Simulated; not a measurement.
**A series of single points on N**

System: N (P6₃/mmc, 2 atoms in the cell).
Method: DFT r2SCAN, scalar-relativistic, plane waves, PAW, no spin polarisation.

The 6 runs differ only in the geometry, by an even scaling of the cell at fixed fractional positions. The structure derives from a Materials Project entry.

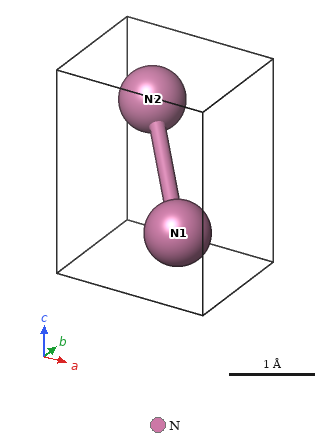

Figure 1. The structure of run 4 (ball-and-stick view of the cell of the calculation, seen slightly off an axis; atoms are numbered from 1 in the order of the input).

### Input of run 4
```yaml
crystal:
  lattice:
    - [2.6026251701, 0.0, 0.0]
    - [-1.3013125851, 2.2539395139, 0.0]
    - [0.0, 0.0, 2.4773077829]
  atoms:
    - { symbol: "N", position: [0.6666666667, 0.3333333333, 0.25] }
    - { symbol: "N", position: [0.3333333333, 0.6666666667, 0.75] }
basis:
  ecutwfc: 500
kpoints:
  mp_grid: { grid: [24, 24, 22] }
hamiltonian:
  xc: r2scan
scf:
  occupations: { method: gaussian, width: 0.1 }
output:
  forces: true
  stress: true
  eigenvalues: true
```

Command:
```bash
dft run input.yaml --threads 1 --pin off --max-ram 1331MiB --backend cpu --events-out ev --progress --plain --runs-dir out
```

Lattice vectors (Å) and fractional positions of run 4:
```
   2.602625    0.000000    0.000000
  -1.301313    2.253940    0.000000
   0.000000    0.000000    2.477308
N   0.666667  0.333333  0.250000
N   0.333333  0.666667  0.750000
```

Run 5 differs from it as follows:
```diff
-    - [2.6026251701, 0.0, 0.0]
-    - [-1.3013125851, 2.2539395139, 0.0]
-    - [0.0, 0.0, 2.4773077829]
+    - [2.6410876111, 0.0, 0.0]
+    - [-1.3205438055, 2.2872489648, 0.0]
+    - [0.0, 0.0, 2.5139182428]
```

### Results, with one run withheld

| run | volume per atom (Å³) | free energy per atom, from the lowest run given (meV) | pressure (GPa) |
| --- | --- | --- | --- |
| 1 | 6.342 | 40.89 | 23.08 |
| 2 | 6.641 | 9.84 | 10.60 |
| 3 | 6.949 | 0.00 | 0.01 |
| 4 | 7.266 | 8.94 | −8.70 |
| 5 | 7.593 | ? | ? |
| 6 | 7.930 | 74.08 | −21.80 |

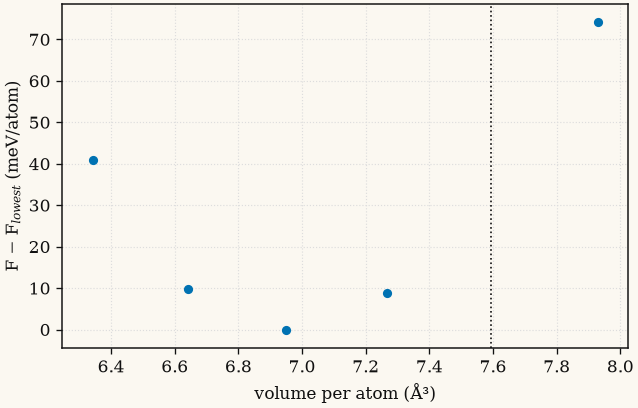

Figure 2. Free energy per atom of the runs given; the dotted line marks run 5.

Estimate the energy of run 5 from the others.

A cubic polynomial in V^(−2/3) (the Birch–Murnaghan form), fitted to the 5 runs given, misses them by at most 0.03 meV per atom. With x = V^(−2/3) − 0.27351 Å⁻², it reads F = 0.19239 − 298.81 x + 1.3775e+05 x² − 35926 x³ (meV per atom). At run 5 it gives 34.27 meV per atom, and the run itself gives 34.27. The slope of the fit gives a pressure −dF/dV of −15.87 GPa there, and the run prints −15.87 GPa. The fit has its minimum at 6.950 Å³ per atom, where V d²F/dV² gives 213 GPa. Cell shape and fractional positions are held, so this is the stiffness under even scaling; the relaxed bulk modulus wasn't computed.

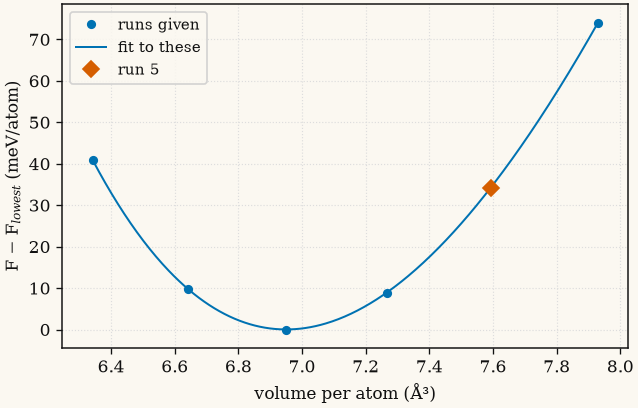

Figure 3. The fit and the withheld run.

### Output, shortened to warnings, some set-up lines, iterations and results (run 5)
```
Basis set: ecut = 500 eV, 405 PW (Γ), exchange–correlation on 80×80×80 points (64 copies of the dense FFT grid, shifted against one another)
Symmetry: 24 space group operations
k-points: 732 of 12672
Initial density: superposition of atomic densities (neutral atoms: chi_scale 0, normalization atom), corrected by the library's trained network
[...]
SCF iter   1: F=—  HF=-761.817430 eV  |F-HF|=—  |Δ(HF+E_count)|=         —  Δρ=1.48e-2  dr2=1.27e-2  dr2_τ=1.08e-2  ethr=1.77e-3  ⟨swp⟩=5.0  Hψ=40818  notcnv=0
SCF iter   2: F=—  HF=-761.836441 eV  |F-HF|=—  |Δ(HF+E_count)|=   1.90e-2  Δρ=6.93e-3  dr2=2.40e-3  dr2_τ=2.11e-4  ethr=1.27e-4  ⟨swp⟩=3.0  Hψ=17598  notcnv=0  defer=25
SCF iter   3: F=—  HF=-761.836228 eV  |F-HF|=—  |Δ(HF+E_count)|=   2.13e-4  Δρ=1.02e-3  dr2=5.95e-5  dr2_τ=6.12e-6  ethr=2.40e-5  ⟨swp⟩=2.5  Hψ=10018  notcnv=0  defer=25
SCF iter   4: F=—  HF=-761.836233 eV  |F-HF|=—  |Δ(HF+E_count)|=   4.99e-6  Δρ=8.48e-5  dr2=4.39e-7  dr2_τ=6.79e-8  ethr=5.95e-7  ⟨swp⟩=2.1  Hψ=8918  notcnv=0  defer=25
SCF iter   5: F=-761.836234 eV  HF=-761.836234 eV  |F-HF|=7.81e-10  |Δ(HF+E_count)|=   1.59e-6  Δρ=6.04e-6  dr2=1.26e-9  dr2_τ=1.98e-10  ethr=4.39e-9  ⟨swp⟩=2.0  Hψ=10242  …
SCF iter   6: F=-761.836234 eV  HF=-761.836234 eV  |F-HF|=2.05e-12  |Δ(HF+E_count)|=  9.52e-10  Δρ=3.94e-7  dr2=7.29e-12  dr2_τ=2.06e-12  ethr=1.26e-11  ⟨swp⟩=1.4  Hψ=20322  …
SCF 1 converged in 6 iterations: F = -761.836234 eV  dr2 = 7.29e-12
SCF converged after 6 iterations
Free energy (F): -761.836234 eV
Harris-Foulkes:  -761.836234 eV  (|F-HF|=2.05e-12)
Internal energy: -761.832295 eV  (E = F + TS)
E sigma→0 (E₀):  -761.834265 eV
Entropy (-TS):   -0.003939 eV (-1.970 meV/atom)
Fermi energy:    7.964339 eV
--- Per-component energies (eV) ---
  E_band       = -3.399071
  E_kinetic    = 239.412452
  E_local      = -268.855899  (includes V_loc(G=0)·N_el)
  E_nonlocal   = 93.469521
  E_hartree    = 59.046483
  E_xc         = -113.664243
  E_vxc        = -162.407513  (∫ρ·V_xc dr)
  E_paw        = -252.979423  (= ΣΔE_a)
  E_vpaw       = -33.115114  (= ΣTr[D̂ρ^β])
  E_aug_tail   = 0.000031  (compensation charges beyond the density's cutoff)
  E_vtau       = 10.004519  (kinetic-family band-sum trace: ∫τ·v_τ [+ j·A + Jᵃ·Aᵃ] dr)
  E_ewald      = -518.202087
  E_core_change = -0.059129  (= ΣΔE_core)
  E_smearing   = -0.003939  (= −TS)
  E_closure    = 0.000000  (closes the sum)
  Σ components = -761.836234   (vs F -761.836234, Δ=0.00e0)
--- Forces (eV/Å), atoms counted from 1 ---
  atom   1  N      0.00000000    -0.00000000     0.00000000
  atom   2  N     -0.00000000     0.00000000     0.00000000
  max |Σ_I F_I| component: 1.85e-17 eV/Å
--- Stress (GPa, compression-positive) ---
      -13.673266      -0.000000       0.000000
       -0.000000     -13.673266       0.000000
        0.000000       0.000000     -20.271315
  P = ⅓ Tr σ = -15.8726 GPa (-158.726 kbar)
```

Timing: 6 timed runs behind this (r2SCAN single point; inputs of 2 atoms) needed 18 to 22 s of wall time each (median 21 s), on one thread of Arm Neoverse N1. The hosts were shared, and the program was a development build.
